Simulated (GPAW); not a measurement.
SnP

Input

```
import spglib
from ase import Atoms
from ase.dft.bandgap import bandgap
from ase.io import read, write
from ase.units import Bohr
from gpaw import GPAW

atoms = read('SnP.cif')
cell, positions, numbers = spglib.find_primitive(
    (atoms.cell[:], atoms.get_scaled_positions(), atoms.numbers), symprec=1e-4)
atoms = Atoms(numbers, cell=cell, scaled_positions=positions, pbc=True)

calc = GPAW(mode='lcao',
            h=0.18,
            basis='dzp',
            xc='GLLBSC',
            kpts={'size': (5, 5, 5), 'gamma': True},
            occupations={'name': 'fermi-dirac', 'width': 0.05},
            convergence={'density': 1e-05, 'energy': 1e-05},
            maxiter=150,
            txt='gpaw.txt')
atoms.calc = calc
energy = atoms.get_potential_energy()
calc.write('gs.gpw')
write('result.traj', atoms)
print('Fermi level:', round(calc.get_fermi_level(), 4), 'eV')
print(f'Gap: {bandgap(calc)[0]:.4f} eV, direct: {bandgap(calc, direct=True)[0]:.4f} eV')

# fields on the real-space grid
write('density.cube', atoms, data=calc.get_pseudo_density() * Bohr**3)
write('potential.cube', atoms, data=calc.get_electrostatic_potential())

path = atoms.cell.bandpath('GXWKGLUWLK,UX', npoints=80, eps=1e-4)
bs_calc = calc.fixed_density(kpts=path, symmetry='off', txt='bands.txt')
bs = bs_calc.band_structure()
bs.write('bs.json')
print(f'Gap on the path: {bandgap(bs_calc)[0]:.4f} eV')

homo, lumo = bs_calc.get_homo_lumo()
response = calc.hamiltonian.xc.response
dxc_pot = response.calculate_discontinuity_potential(homo, lumo)
ks_gap, dxc = bs_calc.hamiltonian.xc.response.calculate_discontinuity(dxc_pot)
print(f'Kohn-Sham gap {ks_gap:.4f} eV, discontinuity {dxc:.4f} eV, gap {ks_gap + dxc:.4f} eV')
```

Run with:

```sh
OMP_NUM_THREADS=1 python run.py
```

Below, planes, directions and counts refer to the conventional cell (a = 5.56 Å, b = 5.56 Å, c = 5.56 Å, α = 90.00°, β = 90.00°, γ = 90.00°).

Space group Fm-3m; a structure from a database of computed crystals, not necessarily the ambient phase.

All numbers below come from GPAW 26.7.0, GPAW Kohn-Sham DFT of a periodic cell, GLLB-SC, GPAW PAW data sets (gpaw-data 1.2.1).

### What will maps of the valence pseudo-density show?

Sn–P (2.78 Å): ρ is about 0.3 e/Å³ halfway.

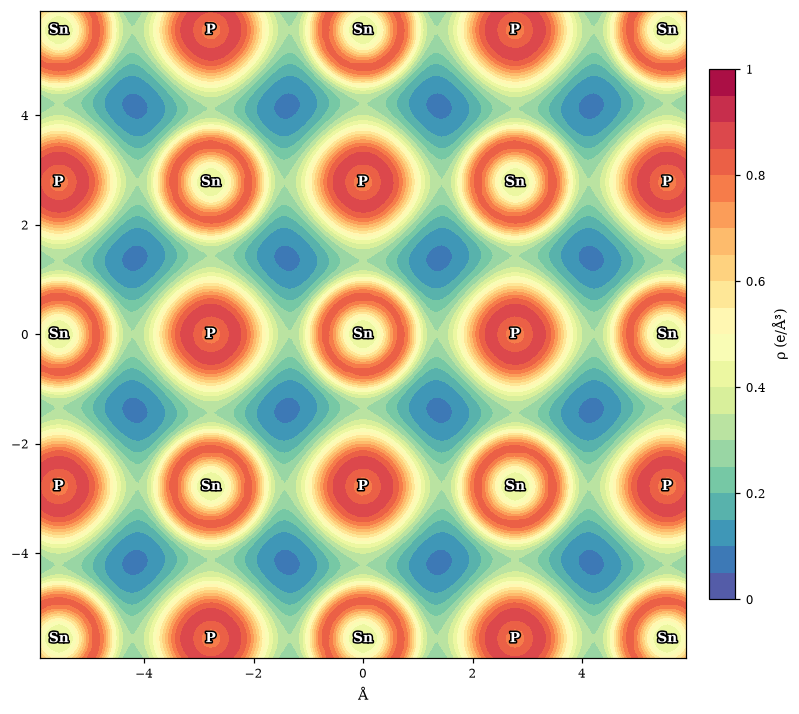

Computed valence pseudo-density on the (100) plane of the conventional cell. 

Core electrons are frozen (PAW), and the valence fields are smoothed inside the atomic spheres.

Run time: the GLLB-SC band structure behind this (2 atoms in its input) needed 51 s of wall time on one thread of Arm Neoverse V1. The host was shared, so the time is rough.
